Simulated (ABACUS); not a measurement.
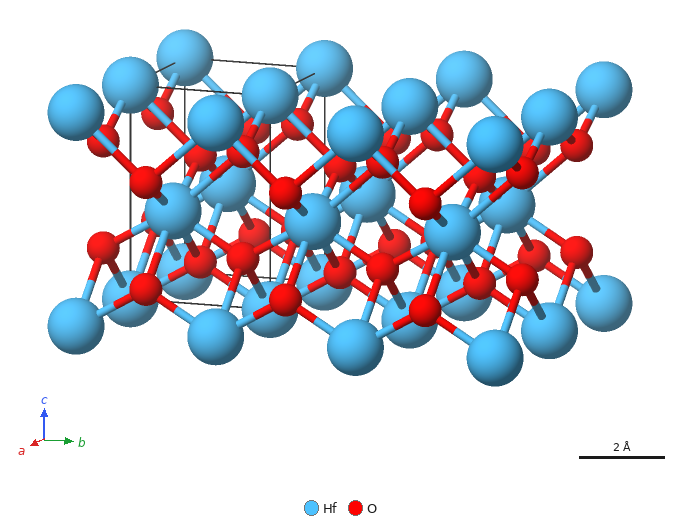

*The structure as given in the input (ball-and-stick view of the cell of the calculation, repeated 2 × 3 × 1, seen slightly off an axis). An atom can appear more than once, as a periodic image.*

# Electronic-structure run of HfO₂ (part 1 of 2)

HfO₂ (6 atoms in the cell), computed with Kohn-Sham DFT of a periodic cell, PBEsol, PseudoDojo NC SR 0.5 PBE stringent, no spin polarisation (ABACUS 3.10.1).

The structure derives from a Materials Project entry.

**Input**
```
INPUT_PARAMETERS
suffix              HfO2
calculation         scf
basis_type          pw
pseudo_dir          ./
symmetry            1
dft_functional      pbesol
ecutwfc             132
pseudo_rcut         7
nspin               1
nbands              52
ks_solver           dav
smearing_method     fd
smearing_sigma      0.00367493
scf_thr             1e-08
scf_nmax            100
mixing_type         broyden
mixing_beta         0.7
cal_force           1
cal_stress          1
out_chg             1
kpar                4
```

**File STRU**
```
ATOMIC_SPECIES
Hf 178.4900 Hf.upf
O 15.9990 O.upf

LATTICE_CONSTANT
1.8897261246

LATTICE_VECTORS
3.5580193300 0.0000000000 0.0000000000
0.0000000000 3.5580193300 0.0000000000
0.0000000000 0.0000000000 5.1718612100

ATOMIC_POSITIONS
Direct

Hf
0.0
2
0.0000000000 0.0000000000 0.0000000000 1 1 1
0.5000000000 0.5000000000 0.5000000000 1 1 1

O
0.0
4
0.0000000000 0.5000000000 0.1972078800 1 1 1
0.5000000000 0.0000000000 0.3027921200 1 1 1
0.5000000000 0.0000000000 0.8027921200 1 1 1
0.0000000000 0.5000000000 0.6972078800 1 1 1
```

**File KPT**
```
K_POINTS
0
Gamma
6 6 4 0 0 0
```

Command:
```bash
OMP_NUM_THREADS=1 mpirun -np 4 abacus > log
```

**The program's output**
```
ABACUS v3.10.1

               Atomic-orbital Based Ab-initio Computation at UStc

 ------------------------------------------------------------------------------------

 READING GENERAL INFORMATION
                           global_out_dir = OUT.HfO2/
                           global_in_card = INPUT
                               pseudo_dir = ./
                              orbital_dir =
                                    DSIZE = 4
                                    GSIZE = 1

 READING UNITCELL INFORMATION
                                    ntype = 2
                  lattice constant (Bohr) = 1.88973
              lattice constant (Angstrom) = 1

 READING ATOM TYPE 1
                               atom label = Hf
                      L=0, number of zeta = 1
                      L=1, number of zeta = 1
                      L=2, number of zeta = 1
             number of atom for this type = 2

 READING ATOM TYPE 2
                               atom label = O
                      L=0, number of zeta = 1
                      L=1, number of zeta = 1
                      L=2, number of zeta = 1
             number of atom for this type = 4

                        TOTAL ATOM NUMBER = 6
DIRECT COORDINATES
    atom                   x                   y                   z     mag                  vx                  vy                  vz
taud_Hf1            0.0000000000        0.0000000000        0.0000000000  0.0000        0.0000000000        0.0000000000        0.0000000000
taud_Hf2            0.5000000000        0.5000000000        0.5000000000  0.0000        0.0000000000        0.0000000000        0.0000000000
taud_O1            0.0000000000        0.5000000000        0.1972078800  0.0000        0.0000000000        0.0000000000        0.0000000000
taud_O2            0.5000000000        0.0000000000        0.3027921200  0.0000        0.0000000000        0.0000000000        0.0000000000
taud_O3            0.5000000000        0.0000000000        0.8027921200  0.0000        0.0000000000        0.0000000000        0.0000000000
taud_O4            0.0000000000        0.5000000000        0.6972078800  0.0000        0.0000000000        0.0000000000        0.0000000000

                          Volume (Bohr^3) = 441.835
                             Volume (A^3) = 65.4731

 Lattice vectors: (Cartesian coordinate: in unit of a_0)
             +3.55802                  +0                  +0
                   +0            +3.55802                  +0
                   +0                  +0            +5.17186
 Reciprocal vectors: (Cartesian coordinate: in unit of 2 pi/a_0)
            +0.281055                  -0                  +0
                   -0           +0.281055                  -0
                   +0                  -0           +0.193354
 The esolver type has been set to : ksdft_pw

                PAO radial cut off (Bohr) = 7

 Read in pseudopotential file is Hf.upf
                     pseudopotential type = NC
          exchange-correlation functional = PBE
                 nonlocal core correction = 1
                        valence electrons = 26
                                     lmax = 3
                           number of zeta = 5
                     number of projectors = 8
                           L of projector = 0
                           L of projector = 0
                           L of projector = 1
                           L of projector = 1
                           L of projector = 2
                           L of projector = 2
                           L of projector = 3
                           L of projector = 3
 XC functional updated to : pbesol
          exchange-correlation functional = PBESOL
                PAO radial cut off (Bohr) = 7

 Read in pseudopotential file is O.upf
                     pseudopotential type = NC
          exchange-correlation functional = PBE
                 nonlocal core correction = 1
                        valence electrons = 6
                                     lmax = 2
                           number of zeta = 2
                     number of projectors = 5
                           L of projector = 0
                           L of projector = 0
                           L of projector = 1
                           L of projector = 1
                           L of projector = 2
 XC functional updated to : pbesol
          exchange-correlation functional = PBESOL
     initial pseudo atomic orbital number = 50

 SETUP THE ELECTRONS NUMBER
            electron number of element Hf = 26
      total electron number of element Hf = 52
             electron number of element O = 6
       total electron number of element O = 24
            AUTOSET number of electrons:  = 76
                           occupied bands = 38
                                   NBANDS = 52
                                   NLOCAL = 54

%%%%%%%%%%%%%%%%%%%%%%%%%%%%%%%%%%%%%%%%%%%%%%%%%%%%%%%%%%%%%%%%%%%%%%%%%%%%%%%%%%%%%%%%%%%%%%%%%%%%%%%%%%
 Warning: the number of valence electrons in pseudopotential > 4 for Hf: [Xe] 4f14 5d2 6s2
 Pseudopotentials with additional electrons can yield (more) accurate outcomes, but may be less efficient.
 If you're confident that your chosen pseudopotential is appropriate, you can safely ignore this warning.
%%%%%%%%%%%%%%%%%%%%%%%%%%%%%%%%%%%%%%%%%%%%%%%%%%%%%%%%%%%%%%%%%%%%%%%%%%%%%%%%%%%%%%%%%%%%%%%%%%%%%%%%%%

 SETUP THE PLANE WAVE BASIS
 energy cutoff for charge/potential (unit:Ry) = 528
            fft grid for charge/potential = [ 50, 50, 72 ]
                        fft grid division = [ 1, 1, 1 ]
        big fft grid for charge/potential = [ 50, 50, 72 ]
                                     nbxx = 180000
                                     nrxx = 180000

 SETUP PLANE WAVES FOR CHARGE/POTENTIAL
                    number of plane waves = 90547
                         number of sticks = 1893

 PARALLEL PW FOR CHARGE/POTENTIAL
     PROC   COLUMNS(POT)             PW
        1           1893          90547
 --------------- sum -------------------
        1           1893          90547
                            number of |g| = 5284
                                  max |g| = 47.7434
                                  min |g| = 0

----------- Double Check Mixing Parameters Begin ------------
mixing_type: broyden
mixing_beta: 0.7
mixing_gg0: 1
mixing_gg0_min: 0.1
mixing_ndim: 8
----------- Double Check Mixing Parameters End ------------

 LATTICE VECTORS: (CARTESIAN COORDINATE: IN UNIT OF A0)
             +3.55802                  +0                  +0
                   +0            +3.55802                  +0
                   +0                  +0            +5.17186
                       right hand lattice = 1
                                   NORM_A = 3.55802
                                   NORM_B = 3.55802
                                   NORM_C = 5.17186
                           ALPHA (DEGREE) = 90
                           BETA  (DEGREE) = 90
                           GAMMA (DEGREE) = 90

 The lattice vectors have been changed (STRU_SIMPLE.cif)

(for optimal symmetric configuration:)
                             BRAVAIS TYPE = 5
                     BRAVAIS LATTICE NAME = 05. Tetrogonal P (simple)
                                    ibrav = 5
                                    IBRAV = 5
                                  BRAVAIS = SIMPLE TETROGONAL CELL
                       LATTICE CONSTANT A = 3.55802
                                C/A RATIO = 1.45358
Original cell was already a primitive cell.
                        ROTATION MATRICES = 16
              PURE POINT GROUP OPERATIONS = 8
                   SPACE GROUP OPERATIONS = 16
                                       C2 = 3
                                       C3 = 0
                                       C4 = 0
                                       C6 = 0
                                       S1 = 2
                                       S3 = 0
                                       S4 = 2
                                       S6 = 0
                              POINT GROUP = D_2d
               POINT GROUP IN SPACE GROUP = D_4h

 SETUP K-POINTS
                                    nspin = 1
                   Input type of k points = Monkhorst-Pack(Gamma)
                                   nkstot = 144
                       right hand lattice = 1
(for reciprocal lattice: )
                             BRAVAIS TYPE = 5
                     BRAVAIS LATTICE NAME = 05. Tetrogonal P (simple)
                                    ibrav = 5
                       right hand lattice = 1
(for k-lattice: )
                             BRAVAIS TYPE = 5
                     BRAVAIS LATTICE NAME = 05. Tetrogonal P (simple)
                                    ibrav = 5
                       right hand lattice = 1
                        ROTATION MATRICES = 16
                               nkstot_ibz = 30
K-POINTS REDUCTION ACCORDING TO SYMMETRY
     IBZ    DIRECT_X    DIRECT_Y    DIRECT_Z  WEIGHT  ibz2bz
       1  0.00000000  0.00000000  0.00000000  0.0069       0
       2  0.16666667  0.00000000  0.00000000  0.0278       1
       3  0.33333333  0.00000000  0.00000000  0.0278       2
       4  0.50000000  0.00000000  0.00000000  0.0139       3
       5  0.16666667  0.16666667  0.00000000  0.0278       7
       6  0.33333333  0.16666667  0.00000000  0.0556       8
       7  0.50000000  0.16666667  0.00000000  0.0278       9
       8  0.33333333  0.33333333  0.00000000  0.0278      14
       9  0.50000000  0.33333333  0.00000000  0.0278      15
      10  0.50000000  0.50000000  0.00000000  0.0069      21
      11  0.00000000  0.00000000  0.25000000  0.0139      36
      12  0.16666667  0.00000000  0.25000000  0.0556      37
      13  0.33333333  0.00000000  0.25000000  0.0556      38
      14  0.50000000  0.00000000  0.25000000  0.0278      39
      15  0.16666667  0.16666667  0.25000000  0.0556      43
      16  0.33333333  0.16666667  0.25000000  0.1111      44
      17  0.50000000  0.16666667  0.25000000  0.0556      45
      18  0.33333333  0.33333333  0.25000000  0.0556      50
      19  0.50000000  0.33333333  0.25000000  0.0556      51
      20  0.50000000  0.50000000  0.25000000  0.0139      57
      21  0.00000000  0.00000000  0.50000000  0.0069      72
      22  0.16666667  0.00000000  0.50000000  0.0278      73
      23  0.33333333  0.00000000  0.50000000  0.0278      74
      24  0.50000000  0.00000000  0.50000000  0.0139      75
      25  0.16666667  0.16666667  0.50000000  0.0278      79
      26  0.33333333  0.16666667  0.50000000  0.0556      80
      27  0.50000000  0.16666667  0.50000000  0.0278      81
      28  0.33333333  0.33333333  0.50000000  0.0278      86
      29  0.50000000  0.33333333  0.50000000  0.0278      87
      30  0.50000000  0.50000000  0.50000000  0.0069      93

                               nkstot now = 30
[... K-POINTS DIRECT COORDINATES: 30 rows ...]

           k-point number in this process = 8
       minimum distributed K point number = 7
[... stars of the k points ...]

[... K-POINTS CARTESIAN COORDINATES: 8 rows ...]

[... K-POINTS DIRECT COORDINATES: 8 rows ...]

 SETUP PLANE WAVES FOR WAVE FUNCTIONS
     energy cutoff for wavefunc (unit:Ry) = 132
              fft grid for wave functions = [ 50, 50, 72 ]
                    number of plane waves = 12809
                         number of sticks = 517

 PARALLEL PW FOR WAVE FUNCTIONS
     PROC   COLUMNS(POT)             PW
        1            517          12809
 --------------- sum -------------------
        1            517          12809

 SETUP NONLOCAL PSEUDOPOTENTIALS IN PLANE WAVE BASIS
 Hf non-local projectors:
 projector 1 L=0
 projector 2 L=0
 projector 3 L=1
 projector 4 L=1
 projector 5 L=2
 projector 6 L=2
 projector 7 L=3
 projector 8 L=3
 O non-local projectors:
 projector 1 L=0
 projector 2 L=0
 projector 3 L=1
 projector 4 L=1
 projector 5 L=2
      TOTAL NUMBER OF NONLOCAL PROJECTORS = 116

 Init Non-Local PseudoPotential table :
 Init Non-Local-Pseudopotential done.

                                     npwx = 11334

 Make real space PAO into reciprocal space.
       max mesh points in Pseudopotential = 701
     dq(describe PAO in reciprocal space) = 0.01
                                    max q = 1383

 number of pseudo atomic orbitals for Hf is 5
WARNING: norm of atomic wavefunction # 4 of atomic type Hf is 0.996016, renormalized
WARNING: norm of atomic wavefunction # 5 of atomic type Hf is 0.993002, renormalized

 number of pseudo atomic orbitals for O is 2
WARNING: norm of atomic wavefunction # 2 of atomic type O is 0.999977, renormalized

 -------------------------------------------
 SELF-CONSISTENT
 -------------------------------------------
                                 init_chg = atomic

 PW ALGORITHM --------------- ION=   1  ELEC=   1--------------------------------

 Density error is 1.94508997593
                          Error Threshold = 0.01
----------------------------------------------------------
     Energy           Rydberg                 eV
----------------------------------------------------------
 E_KohnSham     -1267.3585759029     -17243.2980414444
 E_Harris       -1278.2757336119     -17391.8335922523
 E_Fermi        1.2241279985         16.6551158607
----------------------------------------------------------

 PW ALGORITHM --------------- ION=   1  ELEC=   2--------------------------------

 Density error is 2.01017483752
                          Error Threshold = 0.0025593289157
----------------------------------------------------------
     Energy           Rydberg                 eV
----------------------------------------------------------
 E_KohnSham     -1267.7790783134     -17249.0192702509
 E_Harris       -1258.2934535506     -17119.9607243870
 E_Fermi        1.2970880496         17.6477882821
----------------------------------------------------------

 PW ALGORITHM --------------- ION=   1  ELEC=   3--------------------------------

 Density error is 0.0252019093486
                          Error Threshold = 0.0025593289157
----------------------------------------------------------
     Energy           Rydberg                 eV
----------------------------------------------------------
 E_KohnSham     -1268.2012533663     -17254.7632565240
 E_Harris       -1269.5336234412     -17272.8910813867
 E_Fermi        1.1611671577         15.7984896758
----------------------------------------------------------

 PW ALGORITHM --------------- ION=   1  ELEC=   4--------------------------------

 Density error is 0.00300981138719
                          Error Threshold = 3.31604070376e-05
----------------------------------------------------------
     Energy           Rydberg                 eV
----------------------------------------------------------
 E_KohnSham     -1268.2068507495     -17254.8394128290
 E_Harris       -1267.5969481286     -17246.5412619595
 E_Fermi        1.1563130222         15.7324457732
----------------------------------------------------------

 PW ALGORITHM --------------- ION=   1  ELEC=   5--------------------------------

 Density error is 0.000118618846239
                          Error Threshold = 3.96027814104e-06
----------------------------------------------------------
     Energy           Rydberg                 eV
----------------------------------------------------------
 E_KohnSham     -1268.2072176483     -17254.8444047431
 E_Harris       -1268.1554000907     -17254.1393907035
 E_Fermi        1.1581128701         15.7569339610
----------------------------------------------------------

 PW ALGORITHM --------------- ION=   1  ELEC=   6--------------------------------

 Density error is 1.39489549694e-05
                          Error Threshold = 1.56077429261e-07
----------------------------------------------------------
     Energy           Rydberg                 eV
```
